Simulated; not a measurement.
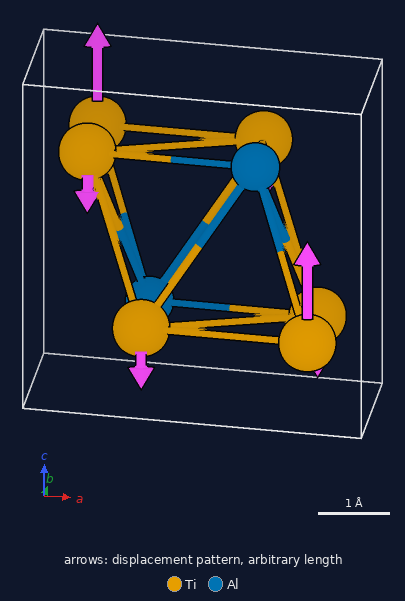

Lattice vibrations of solid Ti3Al, at the zone centre. The optical levels lie at 146 (×2), 161 (×2), 171 (×2), 178, 196, 222 (×2), 257 (×2), 263, 273, 282, 300, 302, 309 (×2), 321 (×2) cm⁻¹. One mode is drawn. Displacements are drawn as pink arrows; their common scale and sign are arbitrary. Style: ball-and-stick. Shown: the cell of the calculation, from a free direction.

Method: DFT PBEsol, scalar-relativistic, plane waves, PAW. Set-up: plane-wave cutoff 420 eV; k-point mesh 12 × 12 × 10; occupations gaussian; smearing width 0.15 eV; no spin polarisation.

### To which level does it belong?

The level at 222 cm⁻¹. This is the E₂u mode (doubly degenerate; one member of the set is drawn), optical level 6 of 14, counted from below, silent by symmetry (neither infrared- nor Raman-active). The Al atoms stay at rest; atoms of one kind move against one another, with no net shift of their sublattice.

Cost: the PBEsol phonon run behind this took 15 min of wall time on 2 threads of Intel Xeon at 2.5 GHz (Skylake/Cascade Lake), with a peak memory of 2.1 GiB. The host was shared with other jobs. The program was a development build.
